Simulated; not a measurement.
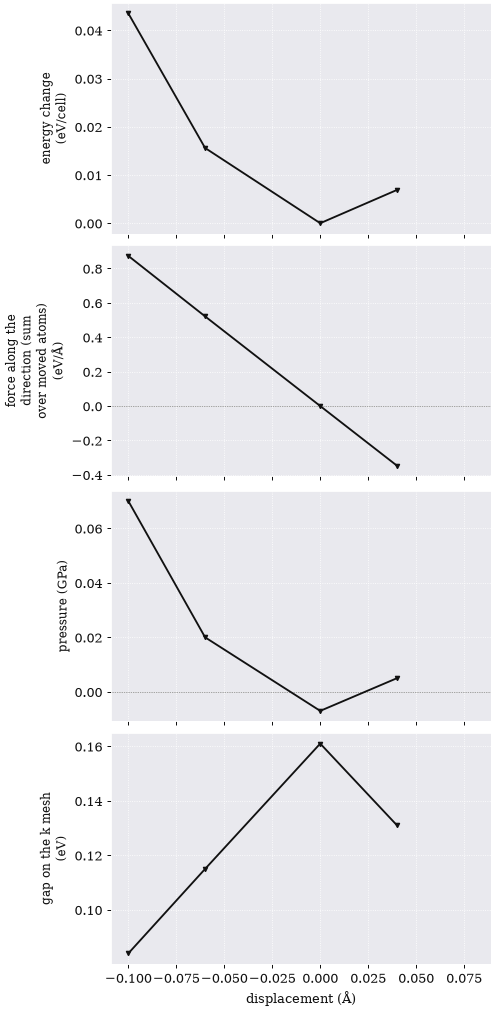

The picture above shows the energy change, force along the direction (sum over moved atoms), pressure and gap on the k mesh against displacement for GaAs, space group F-43m (No. 216).

Starting cell:
```xyz
8
Lattice="5.7454 0.0000 0.0000 0.0000 -5.7454 0.0000 0.0000 0.0000 -5.7454" Properties=species:S:1:pos:R:3 pbc="T T T"
Ga    0.0000    0.0000    0.0000
Ga    2.8727   -2.8727    0.0000
Ga    2.8727    0.0000   -2.8727
Ga    0.0000   -2.8727   -2.8727
As    4.3090   -4.3090   -4.3090
As    1.4363   -1.4363   -4.3090
As    1.4363   -4.3090   -1.4363
As    4.3090   -1.4363   -1.4363
```

How it was computed, with an electronic-structure code: one atom of a crystal moved along a line, all else fixed, by plane-wave density functional theory with PAW datasets, free energies less that of the undisturbed cell, pressure positive in compression; scalar-relativistic. Level: PBE, no spin polarisation.

wave cutoff 420 eV; k mesh 6×6×6; occupations Gaussian; smearing width 0.03 eV; k shift (0, 0, 0) (mesh steps); start relaxed; moved atom 1; direction (−0.7071, 0.7071, 0) (Cartesian unit vector).

The point at displacement 0.08 Å is left out of the plot. What does the calculation give there?

| displacement (Å) | energy change (eV/cell) | force along the direction (sum over moved atoms) (eV/Å) | pressure (GPa) | gap on the k mesh (eV) |
| --- | --- | --- | --- | --- |
| 0.08 | 0.0278 | −0.70 | 0.042 | 0.100 |

Timing: 5 of the runs behind this (PBE single point; inputs of 8 atoms) needed 17 to 69 s of wall time each (median 50 s), on one thread of Intel Xeon Platinum 8375C (Ice Lake). Launch command: `dft run input.yaml --threads 1 --pin off --max-ram 2560MiB --backend cpu --events-out ev --progress --plain --runs-dir out`. The hosts were shared, and the program was a development build.
